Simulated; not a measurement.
## Single-point calculation, with input and output: GaN (part 2 of 2)

Continued. System: GaN (slab, 10 atoms in the cell). Method: DFT PBEsol, scalar-relativistic, plane waves, PAW, no spin polarisation; cutoff 420 eV, 9×9×1 k-mesh, Gaussian smearing of 0.05 eV. The structure derives from a Materials Project entry. It belongs to a series of runs on one base structure; here: functional: pbesol.

Geometry of the input (Å; fractional positions):
```
3.2163  0.0000  0.0000
-1.6081  2.7854  0.0000
0.0000  0.0000  26.1608
N  0.0000  0.0000  0.2867
Ga 0.3333  0.6667  0.3118
N  0.3333  0.6667  0.3871
Ga 0.6667  0.3333  0.4122
N  0.6667  0.3333  0.4875
Ga 0.0000  0.0000  0.5125
N  0.0000  0.0000  0.5878
Ga 0.3333  0.6667  0.6129
N  0.3333  0.6667  0.6882
Ga 0.6667  0.3333  0.7133
```

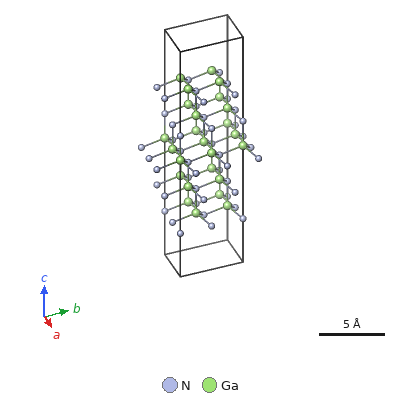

Figure 1. The input geometry (ball-and-stick view of the 2 × 2 repeat of the cell, with the vacuum cut short, seen slightly off an axis; bonded neighbours outside the cell are drawn too). An atom can appear more than once, as a periodic image.

### Output, continued
```
SCF iter   1: F=—  HF=-20610.503491 eV  |F-HF|=—  |Δ(HF+E_count)|=         —  Δρ=1.31e-2  dr2=6.42e0  ethr=1.77e-3  p=0.154 e·Å  D=1.19e-1 V/Å  ΔV_dip=-3.11 eV  dr2_dipole=5.67e0  V_vac-E_F(+/−)=4.24/7.35 eV  ⟨swp⟩=6.8  Hψ=2857  notcnv=0  defer=24
efield: sawtooth ramp at fractional position 0.9800 (placed from the atoms, in the widest stretch of the axis that holds none; the zero of the levels goes with the place), width 0.0400; the density the first Hamiltonian is built on has a dipole p = 0.154 e·Å; the dipole correction subtracts the counter field D = 1.19e-1 V/Å, which shifts the + side's vacuum level by -3.11 eV against the − side's; the planar-averaged density in the ramp window peaks in size at 3.1e-5 e/Å³
preconditioner: auto → LDOS  [metal: Δε(μ)=0.028 eV  Ē_g=15.514 eV  σ=0.050 eV  W_gap=0.30  n_scr=48 (ndim 8)  ℏωp=23.0 eV  f_vac=0.460  D(μ)=7.54/eV (n_scr^D=62)  β→1.0]
SCF iter   2: F=—  HF=-20610.393449 eV  |F-HF|=—  |Δ(HF+E_count)|=   1.10e-1  Δρ=6.92e-3  dr2=1.68e0  ethr=1.77e-3  p=0.160 e·Å  D=1.23e-1 V/Å  ΔV_dip=-3.23 eV  dr2_dipole=1.48e0  V_vac-E_F(+/−)=4.27/7.49 eV  ⟨swp⟩=2.0  Hψ=845  notcnv=0  defer=53
SCF iter   3: F=—  HF=-20610.421240 eV  |F-HF|=—  |Δ(HF+E_count)|=   2.78e-2  Δρ=9.73e-3  dr2=2.65e0  ethr=1.77e-3  p=0.165 e·Å  D=1.27e-1 V/Å  ΔV_dip=-3.33 eV  dr2_dipole=2.29e0  V_vac-E_F(+/−)=4.20/7.53 eV  ⟨swp⟩=2.0  Hψ=678  notcnv=0  defer=53
SCF iter   4: F=—  HF=-20610.393454 eV  |F-HF|=—  |Δ(HF+E_count)|=   2.78e-2  Δρ=1.64e-3  dr2=7.40e-3  ethr=1.77e-3  p=0.162 e·Å  D=1.25e-1 V/Å  ΔV_dip=-3.27 eV  dr2_dipole=6.14e-5  V_vac-E_F(+/−)=4.26/7.53 eV  ⟨swp⟩=1.5  Hψ=786  notcnv=0  defer=50
SCF iter   5: F=—  HF=-20610.394027 eV  |F-HF|=—  |Δ(HF+E_count)|=   5.73e-4  Δρ=1.43e-3  dr2=6.34e-3  ethr=8.22e-6  p=0.162 e·Å  D=1.25e-1 V/Å  ΔV_dip=-3.28 eV  dr2_dipole=1.12e-5  V_vac-E_F(+/−)=4.27/7.55 eV  ⟨swp⟩=2.0  Hψ=1067  notcnv=0  defer=51
SCF iter   6: F=—  HF=-20610.393726 eV  |F-HF|=—  |Δ(HF+E_count)|=   3.01e-4  Δρ=9.60e-4  dr2=1.05e-2  ethr=7.04e-6  p=0.162 e·Å  D=1.25e-1 V/Å  ΔV_dip=-3.28 eV  dr2_dipole=5.25e-3  V_vac-E_F(+/−)=4.28/7.56 eV  ⟨swp⟩=2.0  Hψ=876  notcnv=0  defer=51  recentre
SCF iter   7: F=—  HF=-20610.393839 eV  |F-HF|=—  |Δ(HF+E_count)|=   1.13e-4  Δρ=1.44e-3  dr2=1.92e-2  ethr=7.04e-6  p=0.163 e·Å  D=1.26e-1 V/Å  ΔV_dip=-3.30 eV  dr2_dipole=1.48e-2  V_vac-E_F(+/−)=4.28/7.57 eV  ⟨swp⟩=2.0  Hψ=703  notcnv=0  defer=51
SCF iter   8: F=—  HF=-20610.393912 eV  |F-HF|=—  |Δ(HF+E_count)|=   7.27e-5  Δρ=8.92e-4  dr2=6.55e-3  ethr=7.04e-6  p=0.164 e·Å  D=1.26e-1 V/Å  ΔV_dip=-3.30 eV  dr2_dipole=4.71e-3  V_vac-E_F(+/−)=4.28/7.59 eV  ⟨swp⟩=1.3  Hψ=613  notcnv=0  defer=51
SCF iter   9: F=—  HF=-20610.394119 eV  |F-HF|=—  |Δ(HF+E_count)|=   2.07e-4  Δρ=4.41e-4  dr2=1.20e-2  ethr=7.04e-6  p=0.164 e·Å  D=1.26e-1 V/Å  ΔV_dip=-3.31 eV  dr2_dipole=8.93e-3  V_vac-E_F(+/−)=4.28/7.59 eV  ⟨swp⟩=1.3  Hψ=614  notcnv=0  defer=51
SCF iter  10: F=—  HF=-20610.394044 eV  |F-HF|=—  |Δ(HF+E_count)|=   7.51e-5  Δρ=4.52e-4  dr2=4.24e-3  ethr=7.04e-6  p=0.164 e·Å  D=1.26e-1 V/Å  ΔV_dip=-3.31 eV  dr2_dipole=3.87e-3  V_vac-E_F(+/−)=4.28/7.58 eV  ⟨swp⟩=1.4  Hψ=614  notcnv=0  defer=51
SCF iter  11: F=—  HF=-20610.394042 eV  |F-HF|=—  |Δ(HF+E_count)|=   1.89e-6  Δρ=3.03e-4  dr2=1.67e-3  ethr=4.71e-6  p=0.163 e·Å  D=1.26e-1 V/Å  ΔV_dip=-3.30 eV  dr2_dipole=1.42e-3  V_vac-E_F(+/−)=4.28/7.58 eV  ⟨swp⟩=1.8  Hψ=662  notcnv=0  defer=51
SCF iter  12: F=—  HF=-20610.394004 eV  |F-HF|=—  |Δ(HF+E_count)|=   3.83e-5  Δρ=1.31e-4  dr2=1.41e-4  ethr=1.85e-6  p=0.163 e·Å  D=1.26e-1 V/Å  ΔV_dip=-3.29 eV  dr2_dipole=1.09e-5  V_vac-E_F(+/−)=4.28/7.57 eV  ⟨swp⟩=1.9  Hψ=805  notcnv=0  defer=51
SCF iter  13: F=—  HF=-20610.393999 eV  |F-HF|=—  |Δ(HF+E_count)|=   4.88e-6  Δρ=9.26e-5  dr2=7.31e-5  ethr=1.57e-7  p=0.163 e·Å  D=1.26e-1 V/Å  ΔV_dip=-3.29 eV  dr2_dipole=5.19e-6  V_vac-E_F(+/−)=4.28/7.56 eV  ⟨swp⟩=2.0  Hψ=767  notcnv=0  defer=51
SCF iter  14: F=—  HF=-20610.393901 eV  |F-HF|=—  |Δ(HF+E_count)|=   9.85e-5  Δρ=7.83e-5  dr2=4.59e-5  ethr=8.13e-8  p=0.162 e·Å  D=1.25e-1 V/Å  ΔV_dip=-3.28 eV  dr2_dipole=4.19e-6  V_vac-E_F(+/−)=4.28/7.56 eV  ⟨swp⟩=1.5  Hψ=651  notcnv=0  defer=51
SCF iter  15: F=—  HF=-20610.393901 eV  |F-HF|=—  |Δ(HF+E_count)|=   5.74e-8  Δρ=5.57e-5  dr2=3.07e-5  ethr=5.10e-8  p=0.162 e·Å  D=1.25e-1 V/Å  ΔV_dip=-3.28 eV  dr2_dipole=9.21e-6  V_vac-E_F(+/−)=4.28/7.56 eV  ⟨swp⟩=1.6  Hψ=620  notcnv=0  defer=51
SCF iter  16: F=—  HF=-20610.393902 eV  |F-HF|=—  |Δ(HF+E_count)|=   1.66e-6  Δρ=1.85e-5  dr2=4.06e-6  ethr=3.41e-8  p=0.162 e·Å  D=1.25e-1 V/Å  ΔV_dip=-3.28 eV  dr2_dipole=7.25e-7  V_vac-E_F(+/−)=4.28/7.56 eV  ⟨swp⟩=2.0  Hψ=713  notcnv=0  defer=51
SCF iter  17: F=—  HF=-20610.393903 eV  |F-HF|=—  |Δ(HF+E_count)|=   6.32e-7  Δρ=1.38e-5  dr2=2.52e-6  ethr=4.51e-9  p=0.162 e·Å  D=1.25e-1 V/Å  ΔV_dip=-3.28 eV  dr2_dipole=1.17e-6  V_vac-E_F(+/−)=4.28/7.56 eV  ⟨swp⟩=2.0  Hψ=1014  notcnv=0  defer=51
SCF iter  18: F=—  HF=-20610.393903 eV  |F-HF|=—  |Δ(HF+E_count)|=   9.61e-9  Δρ=1.06e-5  dr2=4.18e-7  ethr=2.80e-9  p=0.162 e·Å  D=1.25e-1 V/Å  ΔV_dip=-3.28 eV  dr2_dipole=6.09e-8  V_vac-E_F(+/−)=4.28/7.56 eV  ⟨swp⟩=2.0  Hψ=953  notcnv=0  defer=51
SCF iter  19: F=—  HF=-20610.393903 eV  |F-HF|=—  |Δ(HF+E_count)|=   1.66e-7  Δρ=5.78e-6  dr2=1.44e-7  ethr=4.64e-10  p=0.162 e·Å  D=1.25e-1 V/Å  ΔV_dip=-3.28 eV  dr2_dipole=3.55e-12  V_vac-E_F(+/−)=4.28/7.56 eV  ⟨swp⟩=2.0  Hψ=999  notcnv=0  defer=51
SCF iter  20: F=-20610.393903 eV  HF=-20610.393903 eV  |F-HF|=1.08e-7  |Δ(HF+E_count)|=   3.53e-8  Δρ=4.01e-6  dr2=6.22e-8  ethr=1.11e-10  p=0.162 e·Å  D=1.25e-1 V/Å  ΔV_dip=-3.28 eV  dr2_dipole=1.02e-9  V_vac-E_F(+/−)=4.28/7.56 eV  ⟨swp⟩=23.5  Hψ=6179  notcnv=0
SCF 1 converged in 20 iterations: F = -20610.393903 eV  dr2 = 6.22e-8
  greatest PAW one-centre occupation: 0.995 electrons in one spin orbital (limit 2), on the Ga atom at site 9 (counted from 0), in its partial waves of l = 2
WARN: The output density's exchange-correlation potential varies sharply where the density is thin. Do not read a vacuum level from v_tot or v_xc, or from such a field of the output density. On a cell that repeats whose density bears no net charge and no dipole along the vacuum's axis use v_es (v_loc + v_h of the components); under efield.dipole_correction with no amplitude use v_es + v_field, which holds any external_charges[].barrier, or the levels of the report's work_function block, which leave it out; under a non-zero efield.amplitude the vacuum is tilted and has no level; on a cell that repeats and bears such a dipole with no correction it is tilted too, and efield.dipole_correction with no amplitude gives each side of its ramp a level where efield: is served; in a cell that repeats whose density bears a net charge (total_charge, or a fill off its count) it is curved and has none; of a slab under crystal.periodic whose density bears no net charge use v_es, which has a level on each side, short of where the two are joined; of another it falls or rises all the way out and has none; of a slab beside external_charges read slab_vacuum_level instead, which it has where they leave it neutral. The grid or the basis barely resolves most such structure, and the values can differ between equally converged runs; as a rule a tighter scf.convergence.dr2_threshold does not remove it. Where the density itself ripples (under the LDA too) a higher basis.ecutwfc lessens it. The files hold the spikes' plane waves up to the density's cutoff. Files: v_tot_of_output_density and the like, and their columns of v_z.tsv (output.write_potential); v_xc_of_output_density and the like, and their columns of v_comp_z.tsv (output.write_potential_components). Measured: with its Gaussian average of σ = 0.25 Å subtracted twice, the exchange-correlation potential is over 0.1 eV at 51 of the grid points where the equally averaged density (valence and model cores) is under 1e-3 e/Å³, and 0.499 eV at the most among them, at an averaged density of 2.6e-7 e/Å³. The input density's (outcome.potential() and, of a run that writes arrays, v_tot and v_xc) is over 0.1 eV, so measured, at 1192 points of its own thin density, 0.506 eV at the most. See output.write_potential in the manual, Limitations
SCF converged after 20 iterations
Free energy (F): -20610.393903 eV
Harris-Foulkes:  -20610.393903 eV  (|F-HF|=1.08e-7)
Internal energy: -20610.373388 eV  (E = F + TS)
E sigma→0 (E₀):  -20610.383645 eV
Entropy (-TS):   -0.020515 eV (-2.052 meV/atom)
Fermi energy:    2.098777 eV
Dipole field:    D = 0.125418 V/Å  (p = 0.162435 e·Å, saw-weighted, corrected)
Work function:   Φ+ = 4.2789 eV   Φ− = 7.5599 eV
Levels:          The Fermi level and band energies are counted from a zero that moves with the ramp; work functions are not
--- Per-component energies (eV) ---
  E_band       = -783.001021
  E_kinetic    = 1220.845779
  E_local      = -100632.867841  (includes V_loc(G=0)·N_el)
  E_nonlocal   = 2375.405395
  E_hartree    = 49549.142413
  E_xc         = -633.291661
  E_vxc        = -662.278210  (∫ρ·V_xc dr)
  E_paw        = -10376.402566  (= ΣΔE_a)
  E_vpaw       = -2180.728084  (= ΣTr[D̂ρ^β])
  E_aug_tail   = 0.000181  (compensation charges beyond the density's cutoff)
  E_efield     = 0.010186  (sawtooth field / dipole correction)
  E_vefield    = -1.626403  (∫n·V_field dr)
  E_ewald      = 37882.329343
  E_core_change = 4.455383  (= ΣΔE_core)
  E_smearing   = -0.020515  (= −TS)
  E_closure    = 0.000000  (closes the sum)
  Σ components = -20610.393903   (vs F -20610.393903, Δ=0.00e0)
--- Forces (eV/Å), atoms counted from 1 ---
  atom   1  N     -0.00000000    -0.00000000     1.68378655
  atom   2  Ga     0.00000000     0.00000000    -1.90717477
  atom   3  N     -0.00000000    -0.00000000     0.87212250
  atom   4  Ga     0.00000000     0.00000000    -0.62268135
  atom   5  N     -0.00000000    -0.00000000     0.57476122
  atom   6  Ga     0.00000000     0.00000000    -0.57204373
  atom   7  N      0.00000000    -0.00000000     0.49920996
  atom   8  Ga     0.00000000     0.00000000    -0.76218610
  atom   9  N     -0.00000000    -0.00000000     0.45413143
  atom  10  Ga     0.00000000     0.00000000    -0.21997235
  max |Σ_I F_I| component: 4.66e-5 eV/Å
--- Stress (GPa, compression-positive) ---
       -3.707467       0.000000       0.000000
        0.000000      -3.707467       0.000000
        0.000000       0.000000      -1.110104
  P = ⅓ Tr σ = -2.8417 GPa (-28.417 kbar)
--- Band table (eV; the first three rows and the last of 12) ---
  k-point 0: bands = ["-15.2232", "-14.6140", "-14.0532", "-13.4916", "-13.4916", "-13.4424", "-13.3549", "-13.3188", "-13.3188", "-12.9094", "-12.9094", "-12.6909", "-12.6909", "-12.5145", "-12.3378", "-12.3378", "-12.1132", "-12.1132", "-12.1068", "-11.8641", "-11.7876", "-11.7876", "-11.5610", "-11.5610", "-11.1902", "-10.9133", "-10.9133", "-10.6751", "-10.6751", "-9.9651", "-5.8004", "-4.2380", "-2.5699", "-0.7742", "-0.5298", "-0.5298", "0.1148", "0.1148", "0.6793", "0.6793", "1.0265", "1.2794", "1.2794", "1.9160", "2.4859", "2.4859", "3.5368", "4.4106", "4.7819", "5.4637", "6.3507", "6.6325", "8.1257", "9.1019", "9.5292"]
  k-point 1: bands = ["-15.1437", "-14.5454", "-13.9845", "-13.4972", "-13.4773", "-13.3809", "-13.3416", "-13.3141", "-13.2804", "-12.8905", "-12.8884", "-12.7134", "-12.6903", "-12.4561", "-12.3185", "-12.3082", "-12.1326", "-12.1129", "-12.0519", "-11.8218", "-11.7682", "-11.7407", "-11.5779", "-11.5609", "-11.1153", "-10.8931", "-10.8830", "-10.6901", "-10.6757", "-9.8749", "-5.6497", "-4.1449", "-2.6107", "-1.4117", "-0.9958", "-0.7377", "-0.4013", "-0.1334", "-0.0702", "0.4610", "0.5006", "1.1163", "1.4938", "1.7142", "2.0030", "2.3220", "4.0593", "4.9460", "5.4054", "6.0914", "6.5685", "7.2273", "8.2139", "8.8042", "9.2756"]
  k-point 2: bands = ["-14.9719", "-14.3911", "-13.8302", "-13.4849", "-13.4493", "-13.3534", "-13.2930", "-13.2428", "-13.1430", "-12.8469", "-12.7971", "-12.7215", "-12.6838", "-12.3589", "-12.2737", "-12.1965", "-12.1112", "-12.1075", "-11.9480", "-11.7510", "-11.7226", "-11.6242", "-11.5562", "-11.5079", "-10.9686", "-10.8448", "-10.7357", "-10.6812", "-10.6735", "-9.6146", "-5.2738", "-4.0939", "-3.2850", "-2.4932", "-2.2080", "-1.4756", "-1.2163", "-1.1391", "-0.5075", "-0.2587", "0.0803", "0.5021", "0.7268", "1.8153", "1.9314", "2.0369", "4.8058", "5.6307", "6.2065", "6.7850", "7.0334", "7.8847", "8.0862", "8.3341", "8.6814"]
  k-point 11: bands = ["-14.7394", "-14.1596", "-13.5977", "-13.4688", "-13.3919", "-13.3498", "-13.2689", "-13.0311", "-12.9084", "-12.8468", "-12.7416", "-12.6938", "-12.3176", "-12.2691", "-12.1653", "-12.1226", "-11.8465", "-11.7595", "-11.7155", "-11.6125", "-11.5722", "-11.3172", "-10.9513", "-10.8234", "-10.7655", "-10.7281", "-10.6960", "-10.2043", "-9.5900", "-8.6071", "-5.6720", "-5.2880", "-4.7821", "-4.1860", "-3.9190", "-3.2504", "-3.1819", "-2.7244", "-2.3311", "-1.8323", "-1.3223", "-1.2127", "-0.4255", "0.0181", "2.0735", "2.8962", "6.0247", "6.5522", "6.8041", "7.3570", "7.6568", "8.1375", "8.4543", "9.1438", "9.1461"]
```

### Summary

```json
{"quantity": "outcome", "value": "converged"}
{"quantity": "electrons treated", "value": "90"}
{"quantity": "free energy", "value": "−20610.3939 eV"}
{"quantity": "work function, top face", "value": "4.28 eV"}
{"quantity": "work function, bottom face", "value": "7.56 eV"}
{"quantity": "Fermi energy", "value": "2.099 eV"}
{"quantity": "gap on the k-point mesh", "value": "none (metallic)"}
{"quantity": "work function (upper face)", "value": "4.28 eV"}
{"quantity": "largest force (length of the vector)", "value": "1.907 eV/Å"}
{"quantity": "hardware", "value": "1 thread of Intel Xeon @ 2.50GHz (Skylake/Cascade Lake), 192 GiB of memory available, shared host"}
{"quantity": "wall time", "value": "43 s"}
{"quantity": "peak memory", "value": "0.52 GiB"}
```

### Notes

Warnings of the run: the exchange-correlation potential is rough where the density is thin.
